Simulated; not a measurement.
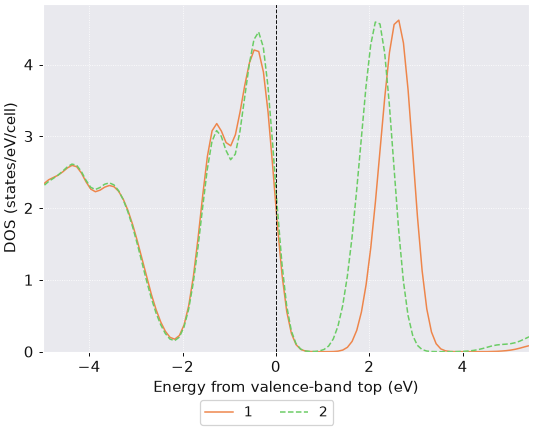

Total densities of states of LiRhO₂, space group R-3m, 4 atoms in the primitive cell, relaxed with r2SCAN, then under −1.2 % uniaxial z strain (a = 3.040 Å, c = 13.921 Å (hexagonal axes)), by two methods on the same cell. The DOS curves are built from the levels of the k mesh with Gaussians 0.55 eV wide, which also blur the band edges; ripples of that width can come from the mesh. Each is counted from its own valence-band top.

Q: Which curve is which? The methods: r2SCAN, PBE.

A: 1 is r2SCAN; 2 is PBE. r2SCAN gives a gap of 1.87 eV and PBE gives a gap of 1.43 eV.

Settings. r2SCAN: built-in PAW set, no spin polarisation, no spin-orbit coupling, 10×10×10 k mesh, 500 eV cutoff, fixed occupations. PBE: built-in PAW set, no spin polarisation, no spin-orbit coupling, 10×10×10 k mesh, 420 eV cutoff, Fermi-Dirac smearing of 0.02 eV.

Gaps are the smallest over all k points computed. The cell is at 6 GPa in PBE and 1 GPa in r2SCAN. LDA, GGA and most meta-GGA functionals understate gaps. The cell comes from a database of computed structures, and whether it is the stable form of this composition wasn't checked. r2SCAN: the PAW data sets were made with another functional.

Wall times with 4 atoms in the input: PBE single point, 3.4 s; r2SCAN single point, 9.4 s. They ran on 4 threads of Arm Neoverse N1. Launch command: `dft run input.yaml --threads 4 --pin off --max-ram 3686MiB --backend cpu --events-out ev --progress --plain --runs-dir out`. This isn't a like-for-like benchmark. The hosts were shared, and the program was a development build.
